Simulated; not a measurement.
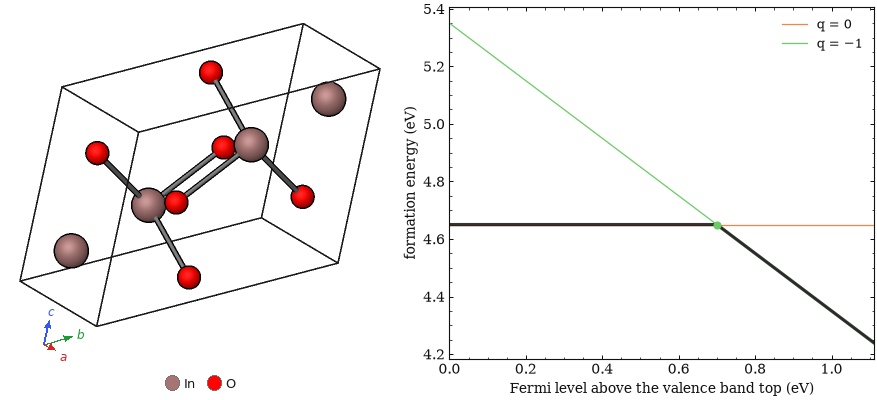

The picture above shows the formation energy of each charge state against the Fermi level for Hg on In in In₂O₃. The thick line follows the lowest charge state; the axis spans the host's computed gap. The cell is drawn beside the plot.

The given structure:
```yaml
crystal:
  lattice:
    - [2.75620, 1.59130, 4.84570]
    - [-2.75620, 1.59130, 4.84570]
    - [0.00000, -3.18260, 4.84570]
  atoms:
    - { symbol: In, position: [0.64260, 0.64260, 0.64260] }
    - { symbol: In, position: [0.85740, 0.85740, 0.85740] }
    - { symbol: In, position: [0.35740, 0.35740, 0.35740] }
    - { symbol: In, position: [0.14260, 0.14260, 0.14260] }
    - { symbol: O, position: [0.04590, 0.75000, 0.45410] }
    - { symbol: O, position: [0.75000, 0.45410, 0.04590] }
    - { symbol: O, position: [0.45410, 0.04590, 0.75000] }
    - { symbol: O, position: [0.95410, 0.25000, 0.54590] }
    - { symbol: O, position: [0.54590, 0.95410, 0.25000] }
    - { symbol: O, position: [0.25000, 0.54590, 0.95410] }
```

Computed with an electronic-structure code: plane-wave DFT with PAW datasets, no spin-orbit coupling: charge states of a defect in a supercell, each relaxed, energies with the Fermi level at the host's valence band top, point-charge and alignment terms added, levels over that top; states with a carrier in a band of the host get no energy and no level, and a charge is named only where none of them lies lower; host gap over the whole zone. Level: PBEsol.

- host atoms in supercell: 40
- wave cutoff: 420 eV
- k mesh: 2×2×2
- k shift: (0.5, 0.5, 0.5) (mesh steps)
- xc grid: 2
- gaussian smearing: 0.02 eV
- start displacement: 0 Å
- electrons started on: no chosen atoms
- host gap: 1.111 eV

**Where do the charge transition levels lie?**

The stable charge changes at 0.70 eV (0/−1) above the valence band top.

**Which charge is stable in p-type, intrinsic and n-type conditions?**

Of the charges run, the lowest is 0 at the valence band top, 0 at mid-gap and −1 at the conduction band bottom, 1.11 eV higher.

**What is the formation energy at mid-gap?**

With the Fermi level at mid-gap the formation energy is 4.7 eV against the elements' standard states.

Caveats: no random start, atoms held to the supercell's symmetry; potential alignment in doubt; small supercell.

Wall time of the runs with 40 atoms in the input: PBEsol single point, 3.5 s; PBEsol relaxation (2 runs), 35 to 76 s each. They ran on 8 threads of Arm Neoverse V2. Launch command: `dft run input.yaml --threads 8 --pin off --max-ram 16384MiB --backend cpu --events-out ev --progress --plain --runs-dir out`. The times give a sense of scale, and aren't a controlled comparison. The machines were shared with other jobs. The program was a development build.
